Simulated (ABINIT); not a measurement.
Hubbard response calculation of Cr (part 3 of 3)

Continued. System: Cr (1 atom in the cell). Method: Kohn-Sham DFT of a periodic cell, PBEsol, DFT+U, unnamed-code PAW PBE default generated set, frozen core, spin-polarised (ABINIT 10.8.3); cutoff 419.06 eV, 6×6×6 k-mesh, Gaussian smearing of 0.136 eV, collinear spins. The structure derives from an entry of the Crystallography Open Database.

Geometry of the input (Å; fractional positions):
```
-1.4943  1.5452  1.3932
1.5697  -1.4510  1.3743
1.4063  1.3630  -1.2990
Cr 0.0000  0.0000  0.0000
```

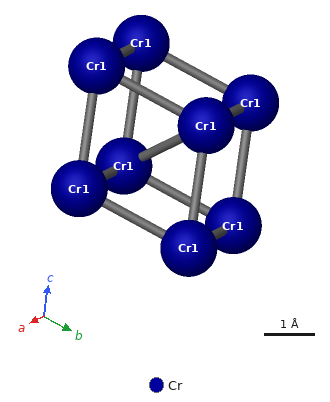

Fig. 1: The structure (ball-and-stick view of the cell of the calculation, set on other vectors, seen slightly off an axis; atoms are numbered from 1 in the order of the input). An atom can appear more than once, as a periodic image.

File gs.abi:
```
# Pseudopotentials
pp_dirpath "./"
pseudos "Cr.GGA_PBE-dft.xml"

# Structure
acell 4.8407009634 4.8022331171 4.440973992
rprim
    -0.5833632457     0.6032197009     0.5438872273
     0.6176814860    -0.5709655369     0.5408030487
     0.5984280167     0.5799686843    -0.5527388479
ntypat 1
znucl 24
natom 1
typat 1
chkprim 0
chksymtnons 0
tolsym 1.0e-6
xred
            0.0            0.0            0.0

# Plane-wave basis
ecut 419.055348 eV
pawecutdg 38.5
pawxcdev 0
pawovlp 30

# k points
kptopt 2
ngkpt 6 6 6
nshiftk 1
shiftk 0.0 0.0 0.0

# Exchange and correlation
ixc -116133

# Bands and occupations
nband 12
occopt 7
tsmear 0.136 eV

# Spin
nsppol 2
spinat
     0.0000000000     0.0000000000     3.0000000000
nsym 1

# DFT+U
usepawu 1
lpawu 2
upawu 4.0 eV
jpawu 0.0 eV
dmatpuopt 1

# SCF cycle
nstep 120
diemixmag 0.2
tolvrs 1.0e-9

# Output
prteig 0
prtebands 0
prtden 0
```

Launched with:
```bash
abinit gs.abi > log 2>&1
ln -s gso_WFK runi_DS1_WFK
ln -s gso_WFK runi_DS2_WFK
abinit run.abi > log 2>&1
lruj runo_DS1_LRUJ.nc runo_DS2_LRUJ.nc > lruj.log 2>&1
```

Key numbers:

```json
{"quantity": "outcome", "value": "converged"}
{"quantity": "space group (tolerance 0.01 Å)", "value": "P-1 (2)"}
{"quantity": "electrons treated", "value": "14"}
{"quantity": "free energy", "value": "−2372.3505 eV"}
{"quantity": "gap on the k-point mesh", "value": "none (metallic)"}
{"quantity": "net moment of the cell", "value": "0.00 μB"}
{"quantity": "pressure", "value": "−7.17 GPa"}
{"quantity": "largest force (length of the vector)", "value": "under 0.001 eV/Å"}
{"quantity": "hardware", "value": "1 thread of Arm Neoverse N1, 24 GiB of memory available, shared host"}
{"quantity": "wall time", "value": "8.5 min"}
{"quantity": "peak memory", "value": "0.28 GiB"}
```

Remarks:

Settings noted for this run: diemixmag set to 0.2; dg_ha set to 38.5. Points of doubt noted for this run: cell small for linear response; moments collapsed; PAW spheres overlap. The k-point mesh may be coarse for a cell of this size, so the results may not be converged.
